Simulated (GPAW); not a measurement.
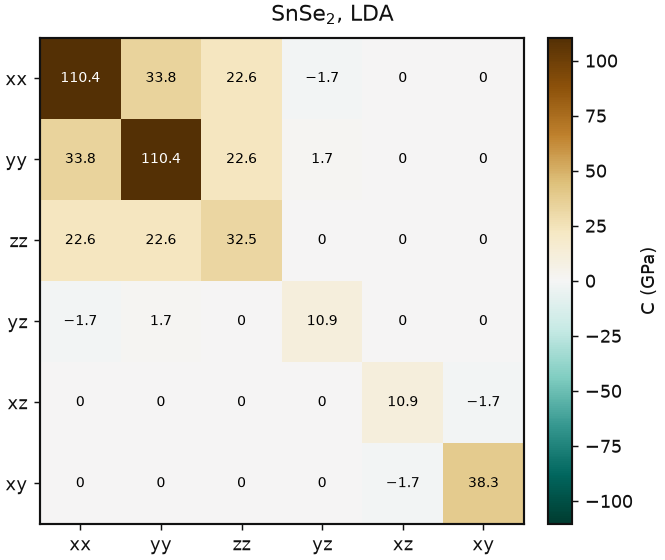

Method: PAW DFT in plane waves, on a grid or in atomic orbitals, no spin polarisation; elastic constants in Voigt order on the axes of the given cell (GPAW 26.7.0). Level: LDA.

- k mesh: 8×8×5
- occupations: Fermi–Dirac
- smearing width: 0.05 eV
- potentials: PAW data sets made by gpaw setup for the functional
- wave cutoff: 600 eV
- read at: relaxed cell
- program settings: basis pw, grid held yes

The given structure:
```
CELL_PARAMETERS angstrom
3.79722 0.00000 0.00000
-1.89861 3.28849 0.00000
0.00000 0.00000 5.88946
ATOMIC_POSITIONS crystal
Sn 0.00000 0.00000 0.00000
Se 0.66667 0.33333 0.73268
Se 0.33333 0.66667 0.26732
```

Stiffness matrix in Voigt order for SnSe₂, space group P-3m1 (No. 164).

The cell shown is the relaxed one, at which the result was read.

All six eigenvalues of the matrix are positive (the least is 10.8 GPa), so the crystal is mechanically stable. Over all directions E runs from 25 to 91 GPa, a ratio of 3.6, a strong anisotropy. E is 91 GPa along x, 91 GPa along y and 25 GPa along z, and 36 GPa along the body diagonal x + y + z. The Hill averages are K = 38 GPa and G = 20 GPa; K/G = 1.93.

The LDA elastic-constant run behind this (3 atoms in its input) took 27 min (wall time) on one thread of Intel Xeon Platinum 8488C (Sapphire Rapids). The host was shared with other jobs, which can slow a run.
